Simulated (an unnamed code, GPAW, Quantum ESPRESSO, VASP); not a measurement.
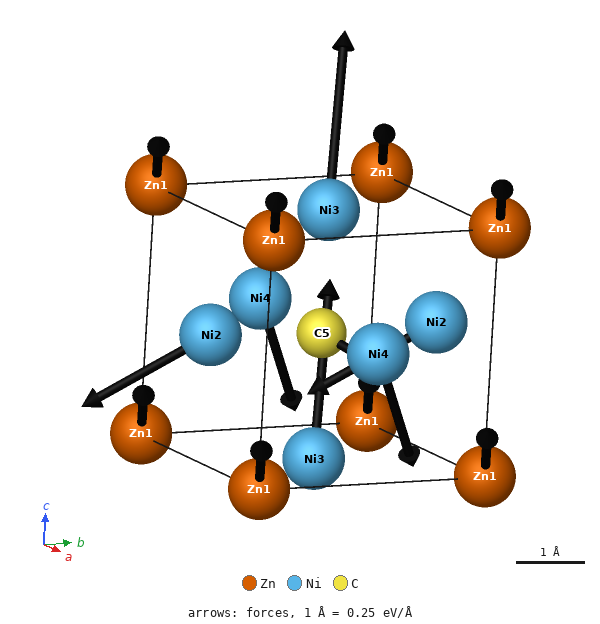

ZnNi₃C (5 atoms) with its atoms moved off their places at random, by some hundredths of an ångström. The arrows are the forces from unnamed-code LAPW (all-electron). The parent cell is a structure listed in the Materials Project. It needn't be the stable form of this composition.

```
Zn Ni C
1.0
     3.76625    0.00000    0.00000
     0.00000    3.76625    0.00000
     0.00000    0.00000    3.76625
Zn Ni C
1 3 1
Direct
  0.99694 0.00701 0.00366
  0.51085 0.01204 0.51420
  0.51767 0.49986 0.99403
  0.00749 0.49452 0.52392
  0.50072 0.51066 0.49404
```

The same cell was run in four programs or potential sets. Alike in all runs: functional PBE; k mesh 7 × 7 × 7 on the run's cell of 5 atoms; occupations fermi-dirac, width 0.05 eV; collinear spin, ferromagnetic start; no spin-orbit coupling. The table gives the size of the force on four of the five atoms, with the net force on the cell removed.

| program | force on Zn1 (eV/Å) | force on Ni2 (eV/Å) | force on Ni3 (eV/Å) | force on Ni4 (eV/Å) |
| --- | --- | --- | --- | --- |
| unnamed-code LAPW (all-electron) | 0.343 | 0.441 | 0.585 | 0.501 |
| GPAW (PAW data 1.2.1) | 0.354 | 0.464 | 0.613 | 0.508 |
| Quantum ESPRESSO (SSSP 1.3 efficiency) | 0.347 | 0.444 | 0.589 | 0.503 |
| VASP (PBE potentials, release 64 Zn, Ni, C) | ? | ? | ? | ? |

**Estimate the row of VASP (PBE potentials, release 64 Zn, Ni, C).**

0.348 eV/Å on Zn1, 0.441 eV/Å on Ni2, 0.583 eV/Å on Ni3 and 0.504 eV/Å on Ni4. The medians of the other rows are 0.347, 0.444, 0.589, 0.503 eV/Å.

**How well do the programs agree?**

The force on Ni3, the largest, spans 0.583 to 0.613 eV/Å. Against the median force vectors, the rows deviate by 0.005 eV/Å rms as a rule, and GPAW (PAW data 1.2.1) most, by 0.027 eV/Å. With one functional throughout, the spread comes from potentials, basis sets and numerical settings. Deviations count direction as well as size.

How long it took:

|  | unnamed code | GPAW | Quantum ESPRESSO | VASP |
| --- | --- | --- | --- | --- |
| wall time | 8.7 min | – | – | – |
| run on | 4 threads | 1 thread | 2 cores (one MPI rank each) | 1 core |
| processor | Intel Xeon at 2.5 GHz (Skylake/Cascade Lake) | Arm Neoverse V2 | Arm Neoverse V1 | Intel Xeon Platinum 8559C (Emerald Rapids) |
| launch command | `dft run input.yaml --threads 4 --pin off --max-ram 14336MiB --backend cpu --events-out ev --progress --plain --runs-dir out` | `OMP_NUM_THREADS=1 python run.py` | `OMP_NUM_THREADS=1 mpirun -n 2 pw.x -nk 2 -in pw.in > pw.out` | `mpirun -np 1 vasp_std > vasp.out` |

Each run was timed once on a host shared with other jobs, which can slow it. A time includes anything else that the run computed. The unnamed code was a development build. The version of Quantum ESPRESSO was 7.5.
